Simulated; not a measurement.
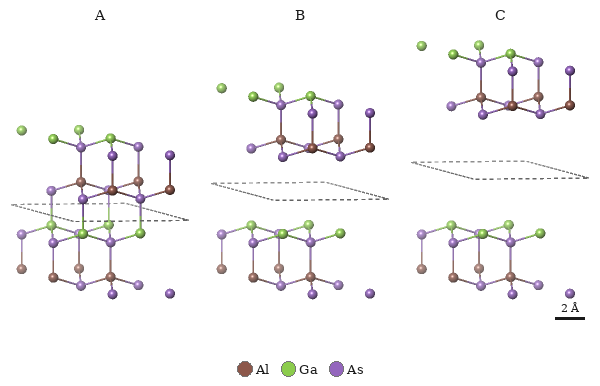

A scan of solid AlGaAs2 (R3m) along one coordinate. A ball-and-stick model of the layers on both sides of the dashed plane, seen from the side, nearly along that plane.

Level of theory: DFT r2SCAN, scalar-relativistic, plane waves, PAW. (plane-wave cutoff 500 eV; k-point mesh 8 × 8 × 2; occupations gaussian; smearing width 0.05 eV; no spin polarisation). Energies (free energies at the smearing named) are counted from the relaxed crystal.

**Which coordinate changes from frame to frame?**

The crystal is pulled apart rigidly along the normal of the (0 0 −1) plane of the conventional cell, at a cut between a plane of Ga below and one of As above, 2.46 Å apart. In the frames the opening is 0.00 Å (A), 3.00 Å (B), 6.00 Å (C). One cut stands in each cell, which starts 19.7 Å high; nothing is relaxed, and the dashed outline marks the cut. Their energies are 0.000 J/m², 2.872 J/m², 2.979 J/m².

Time and hardware: 6 of the runs behind this (r2SCAN single point; inputs of 12 atoms) took 23 to 54 s of wall time each (median 29 s), on 2 threads of Intel Xeon 6975P-C (Granite Rapids). The hosts were shared, so the times are rough. The program was a development build.
